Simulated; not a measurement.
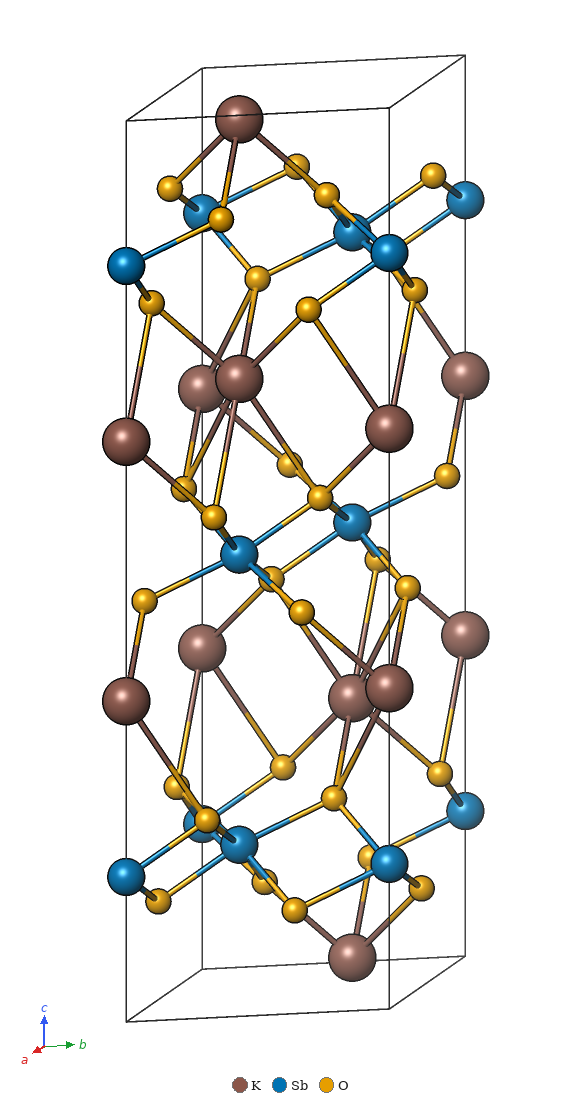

Ball-and-stick drawing of the structure, looking slightly off an axis. Thin lines show the conventional unit cell, with boundary atoms drawn in all their periodic places. Cell: a = 5.41 Å, b = 5.41 Å, c = 18.37 Å, α = 90.00°, β = 90.00°, γ = 120.00°.

The geometry is that of a structure as deposited in the Crystallography Open Database, scaled to 102.7 % of the listed volume, without relaxation. A calculation with the program used it as input.

Notes on the structure:

The material is KSbO3. Symmetry: R-3 (No. 148), rhombohedral (trigonal R) lattice. Counting shared atoms by their share gives 6 K, 6 Sb, 18 O, or 30 atoms. Each K atom is coordinated by six O at about 2.5 to 3.0 Å. Each Sb atom is coordinated by six O in a distorted octahedral arrangement at about 2.0 to 2.1 Å. The coordination shell of O holds two K and two Sb (about 2.5 to 3.0 Å to K, 2.0 to 2.1 Å to Sb). With all bonds counted the structure is a three-dimensional framework. Leaving out the bonds to K, what remains is SbO3 layers parallel to (001).

All computed values are from the program, DFT, PAW plane waves, PBE. Settings: 420 eV cutoff, k-points about 0.25 Å⁻¹ apart, Fermi-Dirac smearing of 0.024 eV, no spin polarisation.

What is the electronic character?

A semiconductor at this level, with a gap of 1.99 eV on the k-mesh.

What charge does Bader's analysis assign to each element?

K +0.84 e; Sb +2.75 e; O -1.20 e.

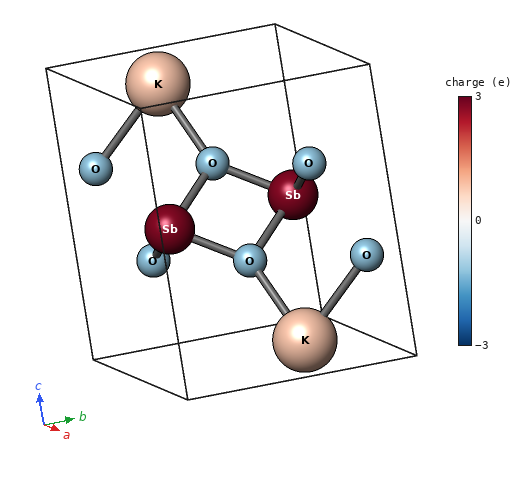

The atoms coloured by those charges. The run's cell of 10 atoms is drawn, so axes and origin can differ from the first picture.

Is this the optimised geometry for these settings?

No. The largest force is 2.20 eV/Å, on O. The pressure is 4.2 GPa, so the cell would expand. The stress isn't hydrostatic: its largest component is 7.0 GPa in size.

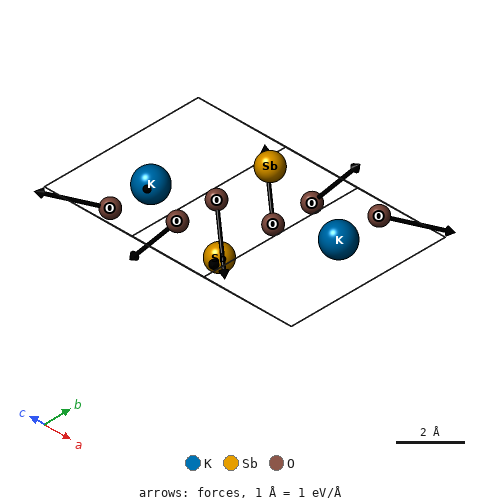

The forces as arrows. The run's cell of 10 atoms is drawn, so axes and origin can differ from the first picture.

The run behind this (10 atoms in its input) needed 2.9 min of wall time on one thread (processor not recorded). The program was a development build.
